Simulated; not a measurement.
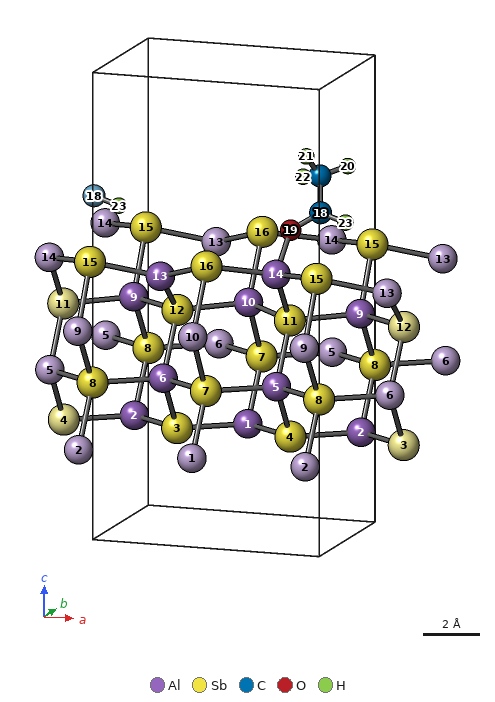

Figure 1. The input geometry (ball-and-stick view of the cell of the calculation, with the vacuum cut short, seen slightly off an axis; neighbours outside the cell are drawn fainter; atoms are numbered from 1 in the order of the input).

Run report: Al₈Sb₈H₄C₂O, single-point calculation (part 1 of 2)

The run: single-point calculation of Al₈Sb₈H₄C₂O (slab, 23 atoms in the cell). Method and program: DFT PBE+D3(BJ), scalar-relativistic, plane waves, PAW, no spin polarisation.

The structure derives from an entry of the Crystallography Open Database. It belongs to a series of runs on one base structure; here: the whole at its places in the relaxed adsorbed structure. Figures and captions count atoms from 1; the log counts them from 0 in places.

**Input**
```yaml
crystal:
  lattice:
    - [8.6961437644, 0.0, 0.0]
    - [0.0, 6.149102226, 0.0]
    - [0.0, 0.0, 26.3342078233]
  atoms:
    - { symbol: Al, position: [0.5, 0.75, 0.30378738] }
    - { symbol: Al, position: [0.0, 0.75, 0.30378738] }
    - { symbol: Sb, position: [0.25, 0.5, 0.30378738] }
    - { symbol: Sb, position: [0.75, 0.5, 0.30378738] }
    - { symbol: Al, position: [0.75, 0.25, 0.3863429653] }
    - { symbol: Al, position: [0.25, 0.25, 0.3863429653] }
    - { symbol: Sb, position: [0.5, 0.0, 0.3863429653] }
    - { symbol: Sb, position: [0.0, 0.0, 0.3863429653] }
    - { symbol: Al, position: [-0.0034348265, 0.7493372903, 0.4708850452] }
    - { symbol: Al, position: [0.5007499702, 0.7609031391, 0.4743135152] }
    - { symbol: Sb, position: [0.7464418554, 0.5040703113, 0.4671601671] }
    - { symbol: Sb, position: [0.2501464115, 0.5041541851, 0.4702530785] }
    - { symbol: Al, position: [0.2569904989, 0.172207368, 0.5339571547] }
    - { symbol: Al, position: [0.751357014, 0.2357699192, 0.5453535338] }
    - { symbol: Sb, position: [-0.0043630484, -0.0274135316, 0.5576784072] }
    - { symbol: Sb, position: [0.509243232, -0.0251531903, 0.5635084231] }
    - { symbol: C, position: [-0.1653743354, 0.6854686699, 0.6643098892] }
    - { symbol: C, position: [-0.1279706709, 0.5450568736, 0.6200542209] }
    - { symbol: O, position: [-0.2354903381, 0.4450152807, 0.5977871692] }
    - { symbol: H, position: [-0.0670105877, 0.7852133462, 0.6756386219] }
    - { symbol: H, position: [-0.1990499928, 0.5782562038, 0.6961582556] }
    - { symbol: H, position: [-0.2652572604, 0.7889018549, 0.6557134822] }
    - { symbol: H, position: [-0.0079150743, 0.5037640975, 0.6110471363] }
basis:
  ecutwfc: 420
kpoints:
  mp_grid: { grid: [2, 3, 1] }
hamiltonian:
  xc: pbe
  dispersion: d3bj
scf:
  occupations: { method: gaussian, width: 0.05 }
output:
  forces: true
  eigenvalues: true
  write_density: true
  volumetric_format: npy
efield:
  axis: 3
  dipole_correction: true
  ramp_width: 0.04
```

Command:
```bash
dft run input.yaml --threads 4 --pin off --max-ram 10240MiB --backend cpu --events-out ev --progress --plain --runs-dir out
```

**The program's output**
```
Engine: dft, aarch64-unknown-linux-gnu
Pseudopotentials: kind: paw
Pseudopotential: Al, paw, valence charge 3, recommended cutoff 420 eV (normal), Al.paw
Pseudopotential: Sb, paw, valence charge 15, recommended cutoff 420 eV (normal), Sb.paw
Pseudopotential: C, paw, valence charge 4, recommended cutoff 420 eV (normal), C.paw
Pseudopotential: O, paw, valence charge 6, recommended cutoff 420 eV (normal), O.paw
Pseudopotential: H, paw, valence charge 1, recommended cutoff 420 eV (normal), H.paw
Functional definition: PBE
  parameter kappa = 0.804
  parameter beta = 0.06672455060314922
  exchange = pbe_x(kappa = kappa, mu = beta*pi^2/3)
  correlation = pbe_c(beta = beta)
Crystal: 23 atoms, lattice volume = 1408.182 Å³
Basis set: ecut = 420 eV, 27561 PW (Γ), exchange–correlation on 120×90×360 points (8 copies of the dense FFT grid, shifted against one another)
Bands: 104, of which v1, the nominal top of the filled ones, is band 81 counted from 1 (80 counted from 0)
Symmetry: 1 space group operations
Space group: P1 (ITA 1), of the structure as read, at distance tolerance 1.1e-4 Å
k-points: 4 of 6 (time reversal used)
Non-local potential: Al, projectors of the file, l = 0: 2, l = 1: 2, l = 2: 1
Non-local potential: Sb, projectors of the file, l = 0: 2, l = 1: 2, l = 2: 2, l = 3: 2
Non-local potential: C, projectors of the file, l = 0: 2, l = 1: 2, l = 2: 1
Non-local potential: O, projectors of the file, l = 0: 2, l = 1: 2, l = 2: 1
Non-local potential: H, projectors of the file, l = 0: 2, l = 1: 1
PAW form: soft (Blöchl's): semilocal exchange-correlation on the pseudo side does not see the compensation charge
PAW one-centre angular grid: Al, 110 points (default); XC on 64 Gauss nodes
PAW one-centre angular grid: Sb, 590 points (default); XC on 64 Gauss nodes
PAW one-centre angular grid: C, 110 points (default); XC on 64 Gauss nodes
PAW one-centre angular grid: O, 110 points (default); XC on 64 Gauss nodes
PAW one-centre angular grid: H, 110 points (default); XC on 64 Gauss nodes
Initial density: superposition of atomic densities (neutral atoms: chi_scale 0, normalization atom), corrected by the library's trained network
Initial wavefunctions: pseudopotential atomic-orbital guess
Functional: x = pbe(κ = 0.804, μ = 0.2195149727645171), c = pbe(β = 0.06672455060314922)
SCF iter   1: F=—  HF=-57311.119551 eV  |F-HF|=—  |Δ(HF+E_count)|=         —  Δρ=2.83e-3  dr2=4.17e-1  ethr=1.77e-3  p=0.131 e·Å  D=1.68e-2 V/Å  ΔV_dip=-0.44 eV  dr2_dipole=2.83e-2  V_vac-E_F(+/−)=4.07/4.51 eV  ⟨swp⟩=7.5  Hψ=1819  notcnv=0  defer=27
efield: sawtooth ramp at fractional position 0.9800 (placed from the atoms, in the widest stretch of the axis that holds none; the zero of the levels goes with the place), width 0.0400; the density the first Hamiltonian is built on has a dipole p = 0.131 e·Å; the dipole correction subtracts the counter field D = 1.68e-2 V/Å, which shifts the + side's vacuum level by -0.44 eV against the − side's; the planar-averaged density in the ramp window peaks in size at 1.1e-5 e/Å³
preconditioner: auto → Resta (q_TF=auto, 1.903 Å⁻¹)  ε∞=2.3  [insulator: Δε(μ)=0.744 eV  Ē_g=7.640 eV  σ=0.050 eV  W_gap=1.00  n_scr=164 (ndim 8)  ℏωp=8.7 eV  f_vac=0.572  D(μ)=0.00/eV (n_scr^D=0)  ε∞_Penn≈2.3  vacuum switching on, ρ_ref=4.2e-3 e/Å³]
SCF iter   2: F=—  HF=-57311.032091 eV  |F-HF|=—  |Δ(HF+E_count)|=   8.75e-2  Δρ=1.76e-3  dr2=1.52e-1  ethr=2.58e-4  p=0.331 e·Å  D=4.25e-2 V/Å  ΔV_dip=-1.12 eV  dr2_dipole=2.76e-2  V_vac-E_F(+/−)=3.44/4.56 eV  ⟨swp⟩=3.0  Hψ=668  notcnv=0  defer=76
SCF iter   3: F=—  HF=-57311.033734 eV  |F-HF|=—  |Δ(HF+E_count)|=   1.64e-3  Δρ=9.02e-4  dr2=1.44e-1  ethr=9.38e-5  p=0.227 e·Å  D=2.92e-2 V/Å  ΔV_dip=-0.77 eV  dr2_dipole=7.93e-2  V_vac-E_F(+/−)=3.60/4.37 eV  ⟨swp⟩=2.8  Hψ=656  notcnv=0  defer=75
SCF iter   4: F=—  HF=-57311.018043 eV  |F-HF|=—  |Δ(HF+E_count)|=   1.57e-2  Δρ=5.15e-4  dr2=1.35e-2  ethr=8.89e-5  p=0.335 e·Å  D=4.30e-2 V/Å  ΔV_dip=-1.13 eV  dr2_dipole=8.95e-4  V_vac-E_F(+/−)=3.32/4.46 eV  ⟨swp⟩=2.0  Hψ=416  notcnv=0  defer=75
SCF iter   5: F=—  HF=-57311.018323 eV  |F-HF|=—  |Δ(HF+E_count)|=   2.79e-4  Δρ=2.54e-4  dr2=1.91e-3  ethr=8.30e-6  p=0.348 e·Å  D=4.47e-2 V/Å  ΔV_dip=-1.18 eV  dr2_dipole=2.75e-5  V_vac-E_F(+/−)=3.24/4.42 eV  ⟨swp⟩=1.2  Hψ=481  notcnv=0  defer=75
SCF iter   6: F=—  HF=-57311.018747 eV  |F-HF|=—  |Δ(HF+E_count)|=   4.24e-4  Δρ=1.06e-4  dr2=2.38e-4  ethr=1.18e-6  p=0.355 e·Å  D=4.56e-2 V/Å  ΔV_dip=-1.20 eV  dr2_dipole=6.24e-6  V_vac-E_F(+/−)=3.21/4.41 eV  ⟨swp⟩=2.0  Hψ=487  notcnv=0  defer=75
SCF iter   7: F=—  HF=-57311.018853 eV  |F-HF|=—  |Δ(HF+E_count)|=   1.06e-4  Δρ=4.34e-5  dr2=4.60e-5  ethr=1.47e-7  p=0.354 e·Å  D=4.55e-2 V/Å  ΔV_dip=-1.20 eV  dr2_dipole=2.86e-6  V_vac-E_F(+/−)=3.20/4.40 eV  ⟨swp⟩=2.0  Hψ=500  notcnv=0  defer=75
SCF iter   8: F=—  HF=-57311.018716 eV  |F-HF|=—  |Δ(HF+E_count)|=   1.38e-4  Δρ=1.81e-5  dr2=4.77e-6  ethr=2.84e-8  p=0.355 e·Å  D=4.56e-2 V/Å  ΔV_dip=-1.20 eV  dr2_dipole=1.41e-7  V_vac-E_F(+/−)=3.20/4.40 eV  ⟨swp⟩=2.0  Hψ=503  notcnv=0  defer=75
SCF iter   9: F=—  HF=-57311.018720 eV  |F-HF|=—  |Δ(HF+E_count)|=   3.95e-6  Δρ=8.91e-6  dr2=1.11e-6  ethr=2.94e-9  p=0.355 e·Å  D=4.57e-2 V/Å  ΔV_dip=-1.20 eV  dr2_dipole=1.82e-8  V_vac-E_F(+/−)=3.20/4.40 eV  ⟨swp⟩=2.2  Hψ=505  notcnv=0  defer=75
SCF iter  10: F=—  HF=-57311.018720 eV  |F-HF|=—  |Δ(HF+E_count)|=   7.62e-7  Δρ=2.56e-6  dr2=1.28e-7  ethr=6.82e-10  p=0.355 e·Å  D=4.56e-2 V/Å  ΔV_dip=-1.20 eV  dr2_dipole=1.87e-9  V_vac-E_F(+/−)=3.20/4.40 eV  ⟨swp⟩=2.0  Hψ=503  notcnv=0  defer=75
SCF iter  11: F=-57311.018721 eV  HF=-57311.018721 eV  |F-HF|=2.42e-8  |Δ(HF+E_count)|=   1.64e-7  Δρ=7.93e-7  dr2=1.36e-8  ethr=6.17e-11  p=0.355 e·Å  D=4.56e-2 V/Å  ΔV_dip=-1.20 eV  dr2_dipole=3.17e-11  V_vac-E_F(+/−)=3.20/4.40 eV  ⟨swp⟩=17.8  Hψ=2488  notcnv=0
SCF 1 converged in 11 iterations: F = -57311.018721 eV  dr2 = 1.36e-8
  greatest PAW one-centre occupation: 0.995 electrons in one spin orbital (limit 2), on the Sb atom at site 15 (counted from 0), in its partial waves of l = 2
```

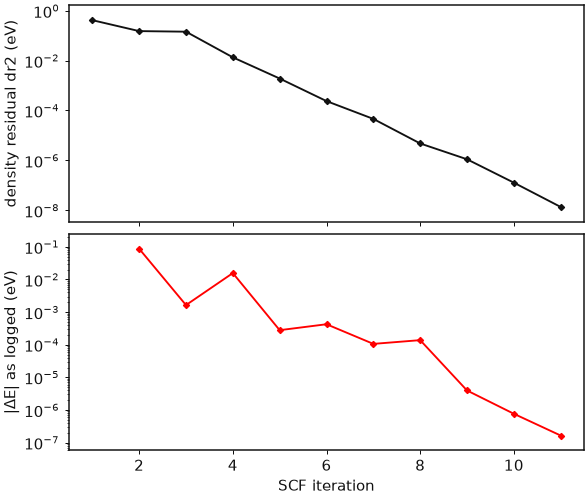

Figure 2. Convergence of the self-consistent field: density residual dr2 and size of the energy change against the SCF iteration. The residual falls at every step.

```
SCF converged after 11 iterations
Free energy (F): -57311.018721 eV
Harris-Foulkes:  -57311.018721 eV  (|F-HF|=2.42e-8)
Internal energy: -57311.018721 eV  (E = F + TS)
E sigma→0 (E₀):  -57311.018721 eV
Fermi energy:    -0.118093 eV
Dipole field:    D = 0.045634 V/Å  (p = 0.355128 e·Å, saw-weighted, corrected)
Work function:   Φ+ = 3.1981 eV   Φ− = 4.3998 eV
Levels:          The Fermi level and band energies are counted from a zero that moves with the ramp; work functions are not
--- Per-component energies (eV) ---
  E_band       = -2745.071165
  E_kinetic    = 2237.233475
  E_local      = -91970.958631  (includes V_loc(G=0)·N_el)
  E_nonlocal   = 3100.679997
  E_hartree    = 44590.682875
  E_xc         = -1617.543829
  E_vxc        = -1242.938579  (∫ρ·V_xc dr)
  E_paw        = -40713.025055  (= ΣΔE_a)
  E_vpaw       = -4059.878072  (= ΣTr[D̂ρ^β])
  E_aug_tail   = -0.002956  (compensation charges beyond the density's cutoff)
  E_efield     = 0.008103  (sawtooth field / dipole correction)
  E_vefield    = 9.432553  (∫n·V_field dr)
  E_ewald      = 27066.030651
  E_disp       = -4.123352  (pairwise vdW)
  E_smearing   = -0.000000  (= −TS)
  E_closure    = -0.000000  (closes the sum)
  Σ components = -57311.018721   (vs F -57311.018721, Δ=0.00e0)
--- Forces (eV/Å), atoms counted from 1 ---
  atom   1  Al     0.01892091    -0.76394036     1.08789980
  atom   2  Al    -0.02096993    -0.75978700     1.06808805
  atom   3  Sb    -0.00564249     0.13318145    -1.07123971
  atom   4  Sb     0.00635087     0.15104332    -1.12270258
  atom   5  Al    -0.03288451     0.24308958     0.10647014
  atom   6  Al     0.04161832     0.35673507     0.25258117
  atom   7  Sb    -0.03214290     0.29094618    -0.09564277
  atom   8  Sb     0.02754940     0.35601028    -0.24033092
  atom   9  Al     0.00133987     0.00076363     0.00321816
  atom  10  Al    -0.00044310     0.00265791    -0.00183291
  atom  11  Sb     0.00223564     0.00251433     0.01152289
  atom  12  Sb    -0.00236141    -0.00002079     0.00464077
  atom  13  Al    -0.00454721     0.00023075    -0.00084915
  atom  14  Al    -0.00071166    -0.01098746    -0.00801928
  atom  15  Sb     0.00169536    -0.00664302     0.01047166
  atom  16  Sb     0.00128811    -0.00370484     0.00168426
  atom  17  C     -0.01378265    -0.00094410     0.00976012
  atom  18  C     -0.03088315     0.00567896     0.01096682
  atom  19  O      0.00599679     0.00971191     0.00531972
  atom  20  H     -0.00902054    -0.00960853    -0.00219053
  atom  21  H      0.00574303     0.01785065    -0.02537485
  atom  22  H      0.01884836    -0.01264001     0.00633573
  atom  23  H      0.02179922    -0.00219320    -0.01080086
  max |Σ_I F_I| component: 5.53e-5 eV/Å
--- Band table (eV) ---
```

The PBE+D3(BJ) single point behind this (23 atoms in its input) took 23 s (wall time) on 4 threads of Arm Neoverse V2, with a peak memory of 2.5 GiB. The host was shared with other jobs. The program was a development build.
